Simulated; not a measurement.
## Electronic structure of Ga₁₅AgAs₁₆ (cell with a defect) in real space

Input file:

```
crystal:
  lattice:
    - [-5.6579527708, -5.6579527708, 5.6579527708]
    - [5.6579527708, -5.6579527708, -5.6579527708]
    - [5.6579527708, 5.6579527708, 5.6579527708]
  atoms:
    - { symbol: Ag, position: [0.2635606921, 0.0122542111, 0.7629285941] }
    - { symbol: Ga, position: [0.0, 0.0, 0.0] }
    - { symbol: Ga, position: [0.5, 0.75, 0.75] }
    - { symbol: Ga, position: [0.25, 0.75, 0.0] }
    - { symbol: Ga, position: [0.0, 0.75, 0.25] }
    - { symbol: Ga, position: [0.75, 0.0, 0.25] }
    - { symbol: Ga, position: [0.5, 0.0, 0.5] }
    - { symbol: Ga, position: [0.0, 0.25, 0.75] }
    - { symbol: Ga, position: [0.75, 0.5, 0.75] }
    - { symbol: Ga, position: [0.5, 0.5, 0.0] }
    - { symbol: Ga, position: [0.25, 0.5, 0.25] }
    - { symbol: Ga, position: [0.0, 0.5, 0.5] }
    - { symbol: Ga, position: [0.75, 0.75, 0.5] }
    - { symbol: Ga, position: [0.75, 0.25, 0.0] }
    - { symbol: Ga, position: [0.5, 0.25, 0.25] }
    - { symbol: Ga, position: [0.25, 0.25, 0.5] }
    - { symbol: As, position: [0.2548985848, 0.756121004, 0.7537933791] }
    - { symbol: As, position: [0.0, 0.75, 0.0] }
    - { symbol: As, position: [0.5, 0.5, 0.75] }
    - { symbol: As, position: [0.25, 0.5, 0.0] }
    - { symbol: As, position: [0.0, 0.5, 0.25] }
    - { symbol: As, position: [0.75, 0.75, 0.25] }
    - { symbol: As, position: [0.5, 0.75, 0.5] }
    - { symbol: As, position: [0.0056749144, 0.0183969845, 0.7677322604] }
    - { symbol: As, position: [0.75, 0.25, 0.75] }
    - { symbol: As, position: [0.4963586429, 0.2506646649, -0.0042516516] }
    - { symbol: As, position: [0.25, 0.25, 0.25] }
    - { symbol: As, position: [0.0, 0.25, 0.5] }
    - { symbol: As, position: [0.75, 0.5, 0.5] }
    - { symbol: As, position: [0.75, 0.0, 0.0] }
    - { symbol: As, position: [0.5, 0.0, 0.25] }
    - { symbol: As, position: [0.2378691237, -0.0130111291, 0.4828447297] }
  host:
    lattice:
      - [0.0, 2.8289763854, 2.8289763854]
      - [2.8289763854, 0.0, 2.8289763854]
      - [2.8289763854, 2.8289763854, 0.0]
    atoms:
      - { symbol: Ga, position: [0.0, 0.0, 0.0] }
      - { symbol: As, position: [0.75, 0.75, 0.75] }
basis:
  ecutwfc: 420
  xc_grid: 2
kpoints:
  mp_grid: { grid: [3, 3, 3], shift: [0.0, 0.0, 0.0] }
hamiltonian:
  xc: pbesol
scf:
  occupations: { method: gaussian, width: 0.02 }
output:
  forces: true
  stress: false
  eigenvalues: true
  charged_corrections:
    defect_position: [0.25, 0.0, 0.75]
    epsilon: [[16.1952, 0.0, 0.0], [0.0, 16.1952, 0.0], [0.0, 0.0, 16.1952]]
  write_density: true
  write_potential: true
  elf: true
  volumetric_format: npy
relax:
  adjacent_minimum: "off"
  f_tol: 0.025
  max_steps: 45
```

Command:

```sh
dft run input.yaml --threads 4 --pin off --max-ram 8192MiB --backend cpu --events-out ev --progress --plain --runs-dir out
```

The fields are those of the relaxed geometry.

Method: DFT PBEsol, scalar-relativistic, plane waves, PAW.

In a PAW calculation such maps are meaningful between the atoms, not at the nuclei.

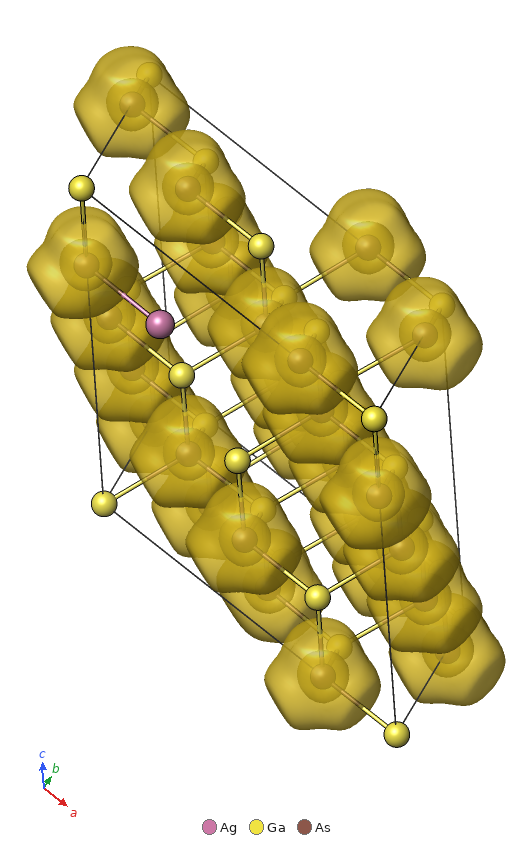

Figure 1. Isosurface of the ELF at 0.55 (yellow), seen at an oblique angle. Core shells and regions of very low density are left out. Sticks mark near contacts.

### Describe the localisation domains.

At this value the surface marks out 16 regions on As in which the atom's valence shell and bonds are merged, counted in one cell of 32 atoms. Any copies at cell faces, edges or corners count once. Along the contacts the grid gives the following. Ga–As (2.41 Å): the ELF peaks at about 0.75 between the atoms. Ag–As (2.50 Å): the ELF is about 0.35 at the midpoint.

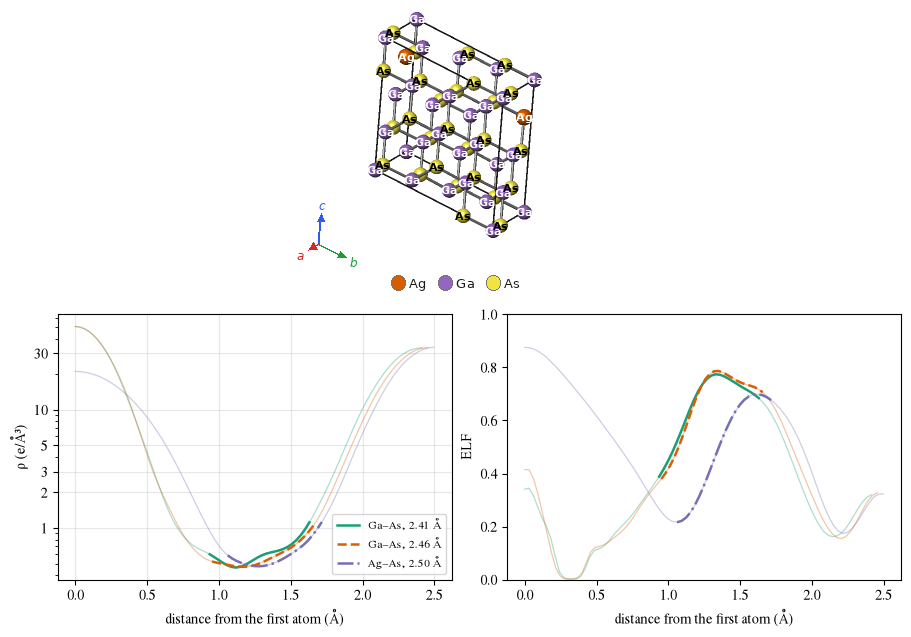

Figure 2. Valence charge density (pseudo) and ELF along straight lines between neighbouring atoms. Thin, pale parts lie inside the atomic spheres. The structure is drawn too.

### Compare the contacts.

Ga–As (2.41 Å): ρ at the midpoint is about 0.51 e/Å³; the ELF peaks at about 0.75 between the atoms.
Ga–As (2.46 Å): ρ at the midpoint is about 0.48 e/Å³; the ELF peaks at about 0.80 between the atoms.
Ag–As (2.50 Å): ρ is about 0.48 e/Å³ halfway; the ELF is about 0.35 at the midpoint.

### Does the calculation make it a metal, or give it a gap?

It has no gap at the Fermi level in this calculation.

Cost: the PBEsol relaxation behind this (32 atoms in its input) took 11 min on 4 threads of Intel Xeon at 2.7 GHz, with a peak memory of 4.9 GiB. The machine was shared with other jobs. The program was a development build.
